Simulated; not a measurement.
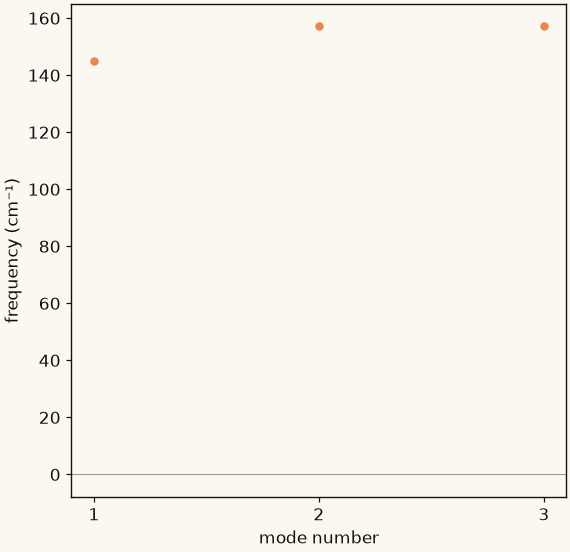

Plotted: zone-centre optical phonon frequencies (the three acoustic modes are left out) for NbRu, space group P4/mmm (No. 123).

The given structure:
```cif
data_structure
_symmetry_space_group_name_H-M 'P 1'
_symmetry_Int_Tables_number 1
_cell_length_a 3.0293
_cell_length_b 3.0293
_cell_length_c 3.3777
_cell_angle_alpha 90.000
_cell_angle_beta 90.000
_cell_angle_gamma 90.000
_cell_volume 31.00
loop_
_atom_site_label
_atom_site_type_symbol
_atom_site_fract_x
_atom_site_fract_y
_atom_site_fract_z
_atom_site_occupancy
Nb1 Nb 0.00000 0.00000 0.00000 1
Ru1 Ru 0.50000 0.50000 0.50000 1
```

Calculation: harmonic phonon frequencies at the zone centre with atoms at rest in the given cell, without the long-range term of polar modes, the three translations left out, imaginary frequencies are negative; plane waves with PAW datasets, Γ-centred k mesh. Level: PBEsol, no spin polarisation.

| setting | value |
| --- | --- |
| wave cutoff | 420 eV |
| k mesh | 14×14×12 |
| occupations | Fermi–Dirac |
| smearing width | 0.15 eV |
| pressure | 0 GPa |
| phonon method | linear response |

This calculation gives: highest mode 157.1 cm⁻¹ and lowest optical mode 145.1 cm⁻¹.

Now the cell is compressed by 3.6 % in volume, to 14.94 Å³/atom, with shape and atoms relaxed (pressure 10 GPa against 0). Predict the effect.

The highest mode rises from 157.1 to 175.5 cm⁻¹ (+12 %) and the lowest optical mode rises from 145.1 to 166.0 cm⁻¹ (+14 %). The shift of the highest mode amounts to a Grüneisen parameter of 3.03.

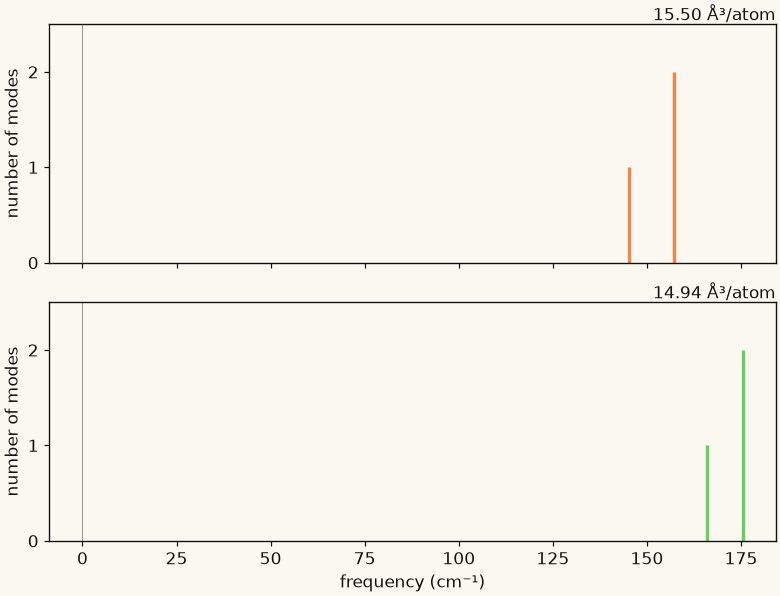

The two results together.

For both, limits of the calculation: metal sensitive to the k mesh.

Timing: of two timed runs behind this (PBEsol phonon), the shorter took 75 s of wall time and the longer 90 s, on one thread of Arm Neoverse V2. Launch command: `dft run input.yaml --threads 1 --pin off --max-ram 3072MiB --backend cpu --events-out ev --progress --plain --runs-dir out`. The hosts were shared, so the times are rough. The program was a development build.
